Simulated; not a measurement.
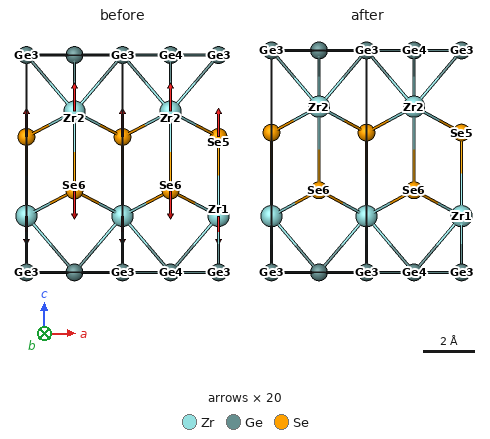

The structure of a crystal of ZrGeSe (set up in P4/nmm) before (left) and after (right) a relaxation, at one scale. The red arrows give the displacements (the part carried along by the change of the cell is left out), magnified 20 times.

A ball-and-stick model of the cell of the calculation, repeated 2 × 1 × 1 with one cell outlined, seen along the b axis.

Case: volume × 1.06, shape and atoms relaxed.

Level of theory: DFT PBE, scalar-relativistic, plane waves, PAW.

Input file:
```yaml
crystal:
  lattice:
    - [3.7954660938, 0.0, 0.0]
    - [0.0, 3.7954660938, 0.0]
    - [0.0, 0.0, 8.5905241282]
  atoms:
    - { symbol: Zr, position: [0.0, 0.5, 0.2600095707] }
    - { symbol: Zr, position: [0.5, 0.0, 0.7399904293] }
    - { symbol: Ge, position: [0.0, 0.0, 0.0] }
    - { symbol: Ge, position: [0.5, 0.5, 0.0] }
    - { symbol: Se, position: [0.0, 0.5, 0.6233221541] }
    - { symbol: Se, position: [0.5, 0.0, 0.3766778459] }
basis:
  ecutwfc: 420
kpoints:
  mp_grid: { grid: [10, 10, 6] }
hamiltonian:
  xc: pbe
scf:
  occupations: { method: gaussian, width: 0.1 }
output:
  forces: true
  stress: true
  eigenvalues: true
relax:
  adjacent_minimum: "off"
  f_tol: 0.01
  max_steps: 30
  cell: { stress_tol: 0.1, fix: [volume] }
```

Run as
```bash
dft run input.yaml --threads 1 --pin off --max-ram 2560MiB --backend cpu --events-out ev --progress --plain --runs-dir out
```

**Summarise the run.**

After 5 accepted moves (6 points after the start) the energy has fallen by 1.2 meV per atom. Largest force component: 0.066 eV/Å at the start, 0.0017 eV/Å at the end. Pressure: −5.34 GPa at the start and −4.36 GPa at the end. At 1 point the geometry stayed and the basis and grid were re-selected for the new cell (energy shift of less than 0.05 meV per atom at most each time). The largest moves relative to the cell, 0.058 Å, are those of Zr1, Zr2, Se5 and Se6. Zr2 goes along +c. Largest moves by element: Zr 0.058 Å, Se 0.058 Å. Ge stays in place. The drawn cell changes at constant volume: a = b 3.795 → 3.756 Å (−1.0 %), c 8.591 → 8.772 Å (+2.1 %). Some distances before and after: Zr1–Se5 3.121 → 3.304 Å, Ge3–Ge4 2.684 → 2.656 Å, Zr1–Ge3 2.931 → 2.910 Å, Zr1–Se6 2.865 → 2.846 Å. The space group stays P4/nmm (No. 129).

Run time: the PBE fixed-volume relaxation behind this (6 atoms in its input) took 4.2 min of wall time on one thread of Arm Neoverse V1. The host was shared with other jobs. The program was a development build.
